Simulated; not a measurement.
**ReB2: densities and their changes**

Space group P6_3/mmc; the calculation finds a residual pressure of about 3 GPa at this fixed cell.

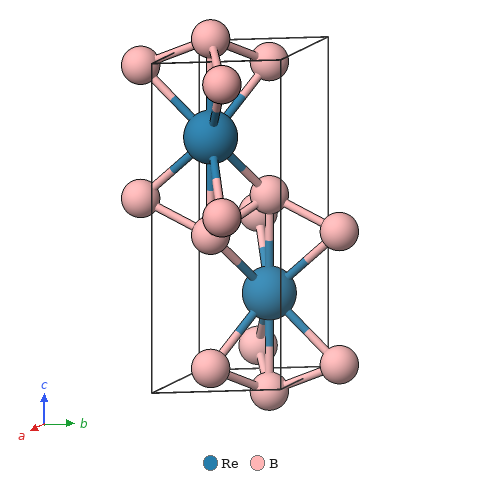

The conventional cell.

```xyz
6
Lattice="2.9000 0.0000 0.0000 -1.4500 2.5115 0.0000 0.0000 0.0000 7.4780" Properties=species:S:1:pos:R:3 pbc="T T T"
Re    0.0000    1.6743    1.8695
Re    1.4500    0.8371    5.6085
B     0.0000    1.6743    4.0979
B     1.4500    0.8371    0.3589
B     0.0000    1.6743    7.1191
B     1.4500    0.8371    3.3801
```

The calculation used DFT PBE, scalar-relativistic, plane waves, PAW.

Core electrons are frozen (PAW), so the maps are meaningful between the atoms, not at the nuclei.

Part 1: Bonding charge

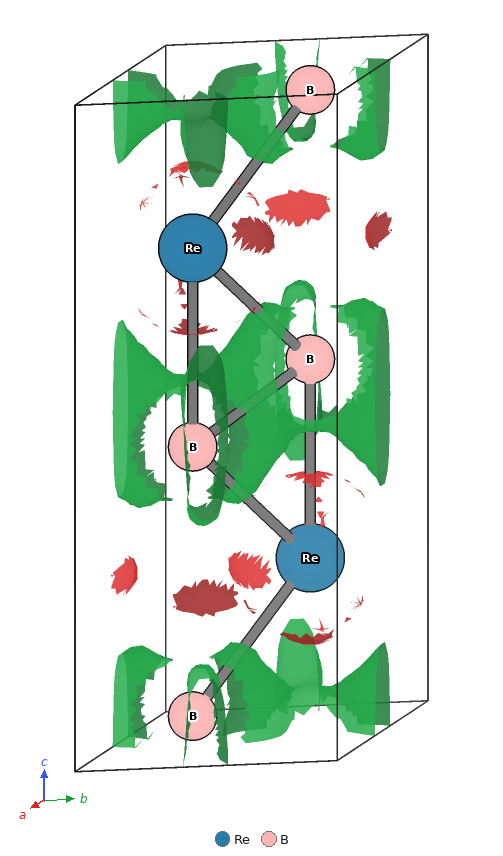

Density of the crystal less the sum of free-atom densities: green surfaces at +0.08 and red ones at −0.08 e/Å³, in the conventional cell seen slightly off an axis (the regions close to the nuclei are left out). Cores are masked to 0.9 Å (Re) and 0.7 Å (B).

> Read the map: where is density gained and where lost?

B–B (1.82 Å): Δρ is +0.12 e/Å³ at the midpoint, where it peaks: a build-up of bond charge. B–Re (2.23 Å): Δρ is about zero at the midpoint (close to a masked core, so read it with care). Re–Re (2.90 Å): Δρ is +0.02 e/Å³ at the midpoint. Over the whole cell, outside the masked cores, the largest gain, 0.12 e/Å³, lies 0.9 Å from a boron nucleus, and the largest loss lies at the edge of the masked core of Re. The rearranged charge, half the integral of |Δρ|, is about 0.20 e an atom. Bader charges: Re +0.52 and B −0.26 e. Among metals such charges hang on how the charge between the atoms is shared out.

Part 2: States by energy

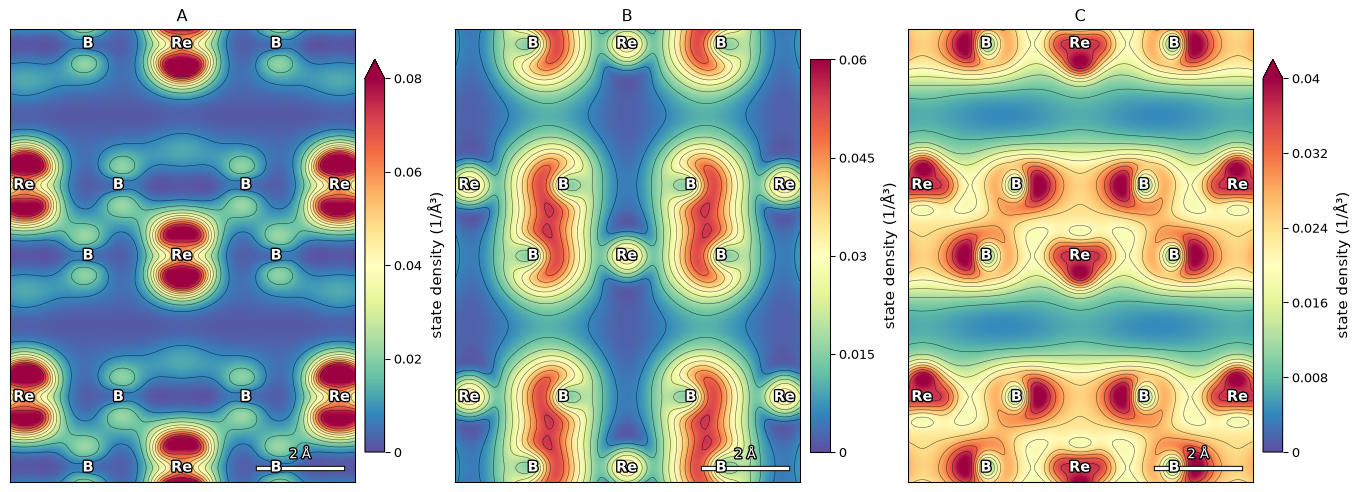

ReB2: densities of the states in three energy windows, on the (110) plane of the conventional cell.

> The windows, about the Fermi level, are −14.2 to −9.4 eV, −9.4 to −4.7 eV and 0.0 to +1.2 eV. Which panel shows which?

Panel A: 0.0 to +1.2 eV, the empty states just over the Fermi level, mainly Re 5d (70 %) and B 2p (25 %).
Panel B: −14.2 to −9.4 eV, the lower third of the occupied valence band, mainly B 2s (40 %), B 2p (30 %) and Re 5d (15 %).
Panel C: −9.4 to −4.7 eV, the middle third of the occupied valence band, mainly B 2p (40 %), Re 5d (40 %) and B 2s (15 %).
The characters are Löwdin shares on a minimal set of atomic orbitals. At the bottom of an sp band the diffuse p orbitals of such a set take a share of s-like charge between the atoms, so the p share there is overstated.

Part 3: Another level of theory

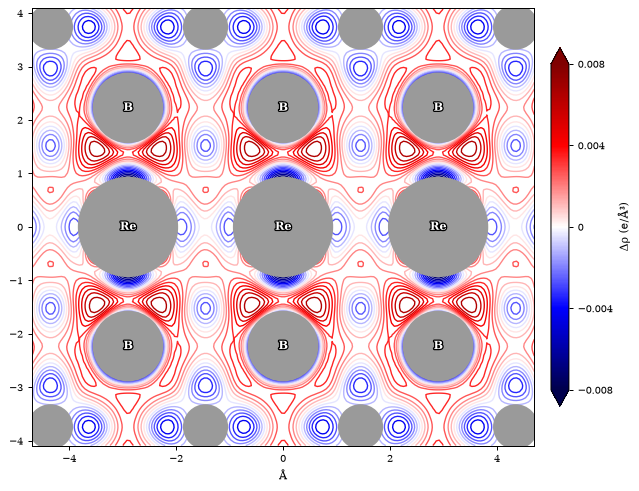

ReB2: difference of two self-consistent densities at the same geometry, ρ(r2SCAN) − ρ(PBE), on the (010) plane of the conventional cell. Grey discs cover the cores, where the PAW densities can't be compared. Cores are masked to 0.9 Å (Re) and 0.7 Å (B).

Both runs: unnamed code, scalar-relativistic, plane waves and PAW, same cutoff, k-points and PAW files (made with PBE).

> How does the change of level move the electrons?

Against PBE, and outside the masked cores, the largest gain, 0.008 e/Å³, lies 1.0 Å from a boron nucleus and 1.6 Å from a rhenium one, and the largest loss lies at the edge of the masked core of Re.
Bader charges are Re +0.52 and B −0.26 e with PBE and Re +0.55 and B −0.28 e with r2SCAN. Among metals such charges hang on how the charge between the atoms is shared out.
At this volume the pressure is 3 GPa with PBE and 0 GPa with r2SCAN.

Part 4: Change of volume

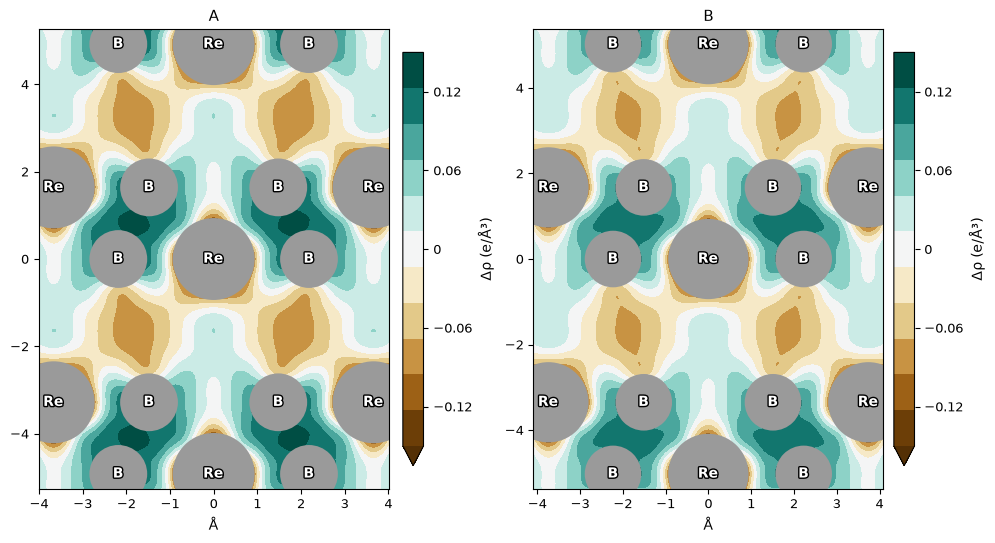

ReB2: deformation density on the (110) plane of the conventional cell at two volumes, with the same fractional coordinates and one colour scale. Grey discs cover the cores. Panel A has 94 % of the volume of panel B.

> What changes between the database cell and the scaled one?

From B to A, B–B goes from 1.82 to 1.78 Å, and Δρ at its midpoint from +0.12 to +0.13 e/Å³.
- The pressure is 3 GPa in B and 28 GPa in A.
- The rearranged charge is 0.20 e an atom in B and 0.20 e in A.

Part 5: Putting it together

The two pressures give a mean stiffness −ΔP/Δln V of about 405 GPa over this range, with the atoms held at their fractional positions.

Run times: 39 s (base cell), 4.8 s (state densities), 46 s (r2SCAN) and 47 s (scaled cell), on 2 threads of Arm Neoverse V1, with other jobs on the host.
